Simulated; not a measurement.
# AlNi₃: 8 runs along one coordinate

System: AlNi₃ (4 atoms in the cell).
Method: DFT r2SCAN, scalar-relativistic, plane waves, PAW, no spin polarisation.

The 8 runs differ only in the geometry, by a shift of atoms along one path in a fixed cell. The shift s is measured from run 5: Ni3 moves along the Cartesian direction (1.00, 0.00, 0.00), and Al1, Ni2 and Ni4 with it in fixed proportion. The structure derives from a Materials Project entry.

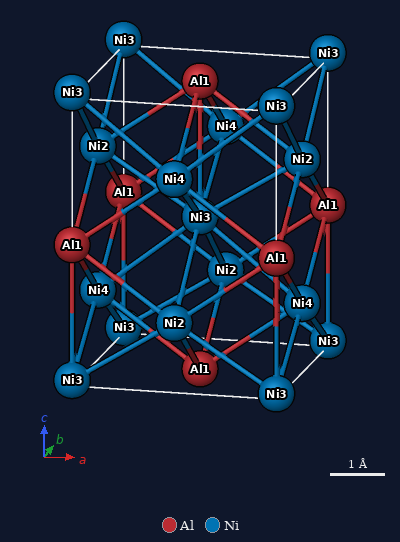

Figure 1. The structure of run 5 (ball-and-stick view of the cell 2 times as large as that of the calculation, set on its symmetry axes, seen slightly off an axis; atoms are numbered from 1 in the order of the input). An atom can appear more than once, as a periodic image.

## Input of run 5
```yaml
crystal:
  lattice:
    - [0.0, 2.8018887551, 2.8018887551]
    - [2.8018887551, 0.0, 2.8018887551]
    - [2.8018887551, 2.8018887551, 0.0]
  atoms:
    - { symbol: Al, position: [0.5091179024, 0.4908820976, 0.4908820976] }
    - { symbol: Ni, position: [0.2579421077, 0.2420578923, 0.2420578923] }
    - { symbol: Ni, position: [-0.0200757435, 0.0200757435, 0.0200757435] }
    - { symbol: Ni, position: [0.7579421077, 0.7420578923, 0.7420578923] }
basis:
  ecutwfc: 500
kpoints:
  mp_grid: { grid: [14, 14, 14] }
hamiltonian:
  xc: r2scan
scf:
  occupations: { method: gaussian, width: 0.15 }
output:
  forces: true
  stress: true
  eigenvalues: true
```

Command:
```bash
dft run input.yaml --threads 2 --pin off --max-ram 5120MiB --backend cpu --events-out ev --progress --plain --runs-dir out
```

Lattice vectors (Å) and fractional positions of run 5:
```
   0.000000    2.801889    2.801889
   2.801889    0.000000    2.801889
   2.801889    2.801889    0.000000
Al  0.509118  0.490882  0.490882
Ni  0.257942  0.242058  0.242058
Ni -0.020076  0.020076  0.020076
Ni  0.757942  0.742058  0.742058
```

Run 4 differs from it as follows:
```diff
-    - { symbol: Al, position: [0.5091179024, 0.4908820976, 0.4908820976] }
-    - { symbol: Ni, position: [0.2579421077, 0.2420578923, 0.2420578923] }
-    - { symbol: Ni, position: [-0.0200757435, 0.0200757435, 0.0200757435] }
-    - { symbol: Ni, position: [0.7579421077, 0.7420578923, 0.7420578923] }
+    - { symbol: Al, position: [0.5060786016, 0.4939213984, 0.4939213984] }
+    - { symbol: Ni, position: [0.2552947385, 0.2447052615, 0.2447052615] }
+    - { symbol: Ni, position: [-0.013383829, 0.013383829, 0.013383829] }
+    - { symbol: Ni, position: [0.7552947385, 0.7447052615, 0.7447052615] }
```

## Results, with one run withheld

```tsv
run	shift s of Ni3 (Å)	free energy per atom, from the lowest run given (meV)	pressure (GPa)	force along the path (eV/Å)
1	−0.4125	215.13	11.14	6.062
2	−0.2625	49.30	2.80	2.846
3	−0.0750	0.00	0.22	−0.690
4	−0.0375	?	?	?
5	0.0000	26.11	1.59	−2.106
6	0.0750	79.56	4.36	−3.613
7	0.1125	117.13	6.27	−4.405
8	0.1500	162.24	8.53	−5.223
```

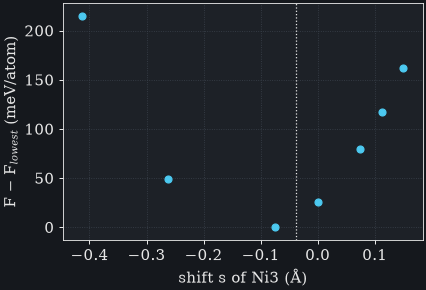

Figure 2. Free energy per atom of the runs given; the dotted line marks run 4.

What should run 4 give?

A cubic polynomial in the coordinate, fitted to the 7 runs given, misses them by at most 1.11 meV per atom. With x = s + 0.0589, it reads F = 2.4708 + 260.95 x + 2410.3 x² − 76.796 x³ (meV per atom). At run 4 it gives 9.16 meV per atom, and the run itself gives 9.74. The slope of the fit gives a force −dF/ds of −1.456 eV/Å along the path (summed over the atoms that move), and the printed forces give −1.390 eV/Å. The fit has its minimum at s = −0.1129 Å.

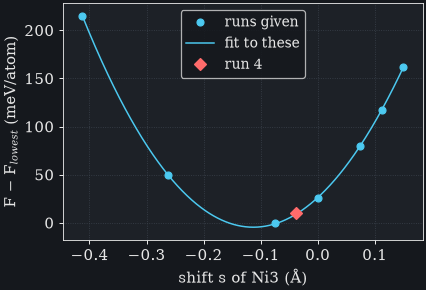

Figure 3. The fit and the withheld run.

## Output, shortened to warnings, some set-up lines, iterations and results (run 4)
```
Basis set: ecut = 500 eV, 1139 PW (Γ), exchange–correlation on 120×120×120 points (64 copies of the dense FFT grid, shifted against one another)
Symmetry: 8 space group operations
k-points: 244 of 2744 (time reversal used)
Initial density: superposition of atomic densities (neutral atoms: chi_scale 0, normalization atom), corrected by the library's trained network
[...]
SCF iter   1: F=—  HF=-18077.480896 eV  |F-HF|=—  |Δ(HF+E_count)|=         —  Δρ=2.71e-2  dr2=2.43e-1  dr2_τ=1.34e-1  ethr=1.77e-3  ⟨swp⟩=5.2  Hψ=29098  notcnv=0
SCF iter   2: F=—  HF=-18077.693194 eV  |F-HF|=—  |Δ(HF+E_count)|=   2.12e-1  Δρ=4.79e-2  dr2=7.54e-1  dr2_τ=4.78e-3  ethr=4.26e-4  ⟨swp⟩=2.6  Hψ=18206  notcnv=0  defer=295  …
SCF iter   3: F=—  HF=-18077.665136 eV  |F-HF|=—  |Δ(HF+E_count)|=   2.81e-2  Δρ=2.59e-2  dr2=2.33e-1  dr2_τ=1.70e-3  ethr=4.26e-4  ⟨swp⟩=2.3  Hψ=12647  notcnv=0  defer=295
SCF iter   4: F=—  HF=-18077.649853 eV  |F-HF|=—  |Δ(HF+E_count)|=   1.53e-2  Δρ=3.26e-3  dr2=4.73e-3  dr2_τ=6.61e-5  ethr=4.09e-4  ⟨swp⟩=2.0  Hψ=11514  notcnv=0  defer=292
SCF iter   5: F=—  HF=-18077.647785 eV  |F-HF|=—  |Δ(HF+E_count)|=   2.07e-3  Δρ=3.07e-3  dr2=2.93e-3  dr2_τ=3.05e-5  ethr=8.30e-6  ⟨swp⟩=2.1  Hψ=14086  notcnv=0  defer=292
SCF iter   6: F=—  HF=-18077.648072 eV  |F-HF|=—  |Δ(HF+E_count)|=   2.87e-4  Δρ=2.07e-3  dr2=1.28e-3  dr2_τ=8.32e-6  ethr=5.15e-6  ⟨swp⟩=2.4  Hψ=11628  notcnv=0  defer=292
SCF iter   7: F=—  HF=-18077.648074 eV  |F-HF|=—  |Δ(HF+E_count)|=   1.88e-6  Δρ=1.57e-3  dr2=8.58e-4  dr2_τ=3.15e-6  ethr=2.24e-6  ⟨swp⟩=2.5  Hψ=12668  notcnv=0  defer=292
SCF iter   8: F=—  HF=-18077.648012 eV  |F-HF|=—  |Δ(HF+E_count)|=   6.18e-5  Δρ=1.52e-4  dr2=8.11e-6  dr2_τ=7.61e-8  ethr=1.51e-6  ⟨swp⟩=1.0  Hψ=8247  notcnv=0  defer=292
SCF iter   9: F=—  HF=-18077.648006 eV  |F-HF|=—  |Δ(HF+E_count)|=   5.60e-6  Δρ=7.79e-5  dr2=1.90e-6  dr2_τ=1.12e-8  ethr=1.42e-8  ⟨swp⟩=2.1  Hψ=12379  notcnv=0  defer=292
SCF iter  10: F=—  HF=-18077.648006 eV  |F-HF|=—  |Δ(HF+E_count)|=   7.80e-8  Δρ=4.49e-5  dr2=7.06e-7  dr2_τ=3.37e-9  ethr=3.34e-9  ⟨swp⟩=1.9  Hψ=11187  notcnv=0  defer=292
SCF iter  11: F=-18077.648006 eV  HF=-18077.648006 eV  |F-HF|=8.29e-8  |Δ(HF+E_count)|=   3.17e-8  Δρ=1.69e-5  dr2=9.31e-8  dr2_τ=5.49e-10  ethr=1.75e-10  ⟨swp⟩=7.9  Hψ=38160 …
SCF 1 converged in 11 iterations: F = -18077.648006 eV  dr2 = 9.31e-8
SCF converged after 11 iterations
Free energy (F): -18077.648006 eV
Harris-Foulkes:  -18077.648006 eV  (|F-HF|=8.29e-8)
Internal energy: -18077.617092 eV  (E = F + TS)
E sigma→0 (E₀):  -18077.632549 eV
Entropy (-TS):   -0.030915 eV (-7.729 meV/atom)
Fermi energy:    16.255411 eV
--- Per-component energies (eV) ---
  E_band       = -976.802155
  E_kinetic    = 879.782997
  E_local      = -11895.106870  (includes V_loc(G=0)·N_el)
  E_nonlocal   = 1938.360680
  E_hartree    = 5079.563555
  E_xc         = -275.208947
  E_vxc        = -385.837802  (∫ρ·V_xc dr)
  E_paw        = -5414.204415  (= ΣΔE_a)
  E_vpaw       = -1701.067606  (= ΣTr[D̂ρ^β])
  E_aug_tail   = 0.000689  (compensation charges beyond the density's cutoff)
  E_vtau       = 27.921540  (kinetic-family band-sum trace: ∫τ·v_τ [+ j·A + Jᵃ·Aᵃ] dr)
  E_ewald      = -8389.844465
  E_core_change = -0.960314  (= ΣΔE_core)
  E_smearing   = -0.030915  (= −TS)
  E_closure    = -0.000000  (closes the sum)
  Σ components = -18077.648006   (vs F -18077.648006, Δ=0.00e0)
--- Forces (eV/Å), atoms counted from 1 ---
  atom   1  Al     0.20982266     0.00000000     0.00000000
  atom   2  Ni     0.38848984     0.00000000    -0.00000000
  atom   3  Ni    -0.98684993     0.00000000     0.00000000
  atom   4  Ni     0.38848984     0.00000000     0.00000000
  max |Σ_I F_I| component: 4.76e-5 eV/Å
--- Stress (GPa, compression-positive) ---
        0.542602      -0.000000       0.000000
       -0.000000       0.825526      -0.000000
        0.000000      -0.000000       0.825526
  P = ⅓ Tr σ = 0.7312 GPa (7.312 kbar)
```

Notes: The run has no spin polarisation, so a magnetic state may lie lower.

Run times: 8 timed runs behind this (r2SCAN single point; inputs of 4 atoms) took 46 to 54 s of wall time each (median 48 s), on 2 threads of Arm Neoverse V1. The hosts were shared with other jobs. The program was a development build.
